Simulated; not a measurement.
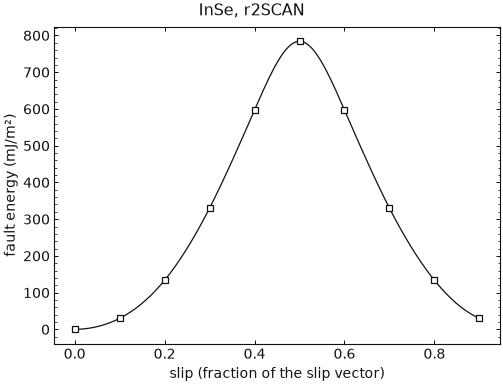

The plot gives the computed fault energy against slip for InSe, space group C2/m (No. 12).

The given structure:
```
CELL_PARAMETERS angstrom
1.64238 0.00000 -4.80226
0.00000 4.10110 0.00000
9.98835 0.00000 4.64855
ATOMIC_POSITIONS crystal
In 0.84034 0.00000 0.38817
In 0.34034 0.50000 0.88817
In 0.15966 0.00000 0.61183
In 0.65966 0.50000 0.11183
Se 0.99329 0.00000 0.16184
Se 0.49329 0.50000 0.66184
Se 0.00671 0.00000 0.83816
Se 0.50671 0.50000 0.33816
```

Computed with an electronic-structure code: rigid slide of a crystal across a plane by tilting cell vector c, one fault a cell, unrelaxed, by plane-wave density functional theory with PAW datasets, free energies less that of the undisturbed cell; scalar-relativistic. Level: r2SCAN, no spin polarisation.

```tsv
setting	value
wave cutoff	500 eV
k mesh	5×7×3
occupations	Gaussian
smearing width	0.05 eV
k shift	(0, 0, 0) (mesh steps)
start	relaxed
height of the cut	0 (fraction of cell vector c)
slip vector	(0, 1) (multiples of cell vectors a and b)
```

The points at slip 0.6, 0.7, 0.8 and 0.9 follow from computed ones by symmetry.

**How high is the barrier to slip, and is there a metastable fault?**

The highest fault energy among the points, a lower bound to the barrier to rigid slip along this vector, is 784 mJ/m² at slip 0.5; no local minimum, hence no metastable fault, shows among the points.

**What does the calculation give for the spacing at cut?**

2.45 Å.

Keep in mind: odd k mesh can miss points on the zone edge.

The computed values:

| slip (fraction of the slip vector) | fault energy (mJ/m²) |
| --- | --- |
| 0.0 | 0.0 |
| 0.1 | 30.1 |
| 0.2 | 133.8 |
| 0.3 | 330.1 |
| 0.4 | 597.0 |
| 0.5 | 784.4 |
| 0.6 | 597.0 |
| 0.7 | 330.1 |
| 0.8 | 133.8 |
| 0.9 | 30.1 |

Cost: 6 of the runs behind this (r2SCAN single point; inputs of 8 atoms) needed 43 to 73 s of wall time each (median 63 s), on 2 threads of Intel Xeon Platinum 8259CL (Skylake/Cascade Lake). Launch command: `dft run input.yaml --threads 2 --pin off --max-ram 5120MiB --backend cpu --events-out ev --progress --plain --runs-dir out`. The hosts were shared with other jobs. The program was a development build.
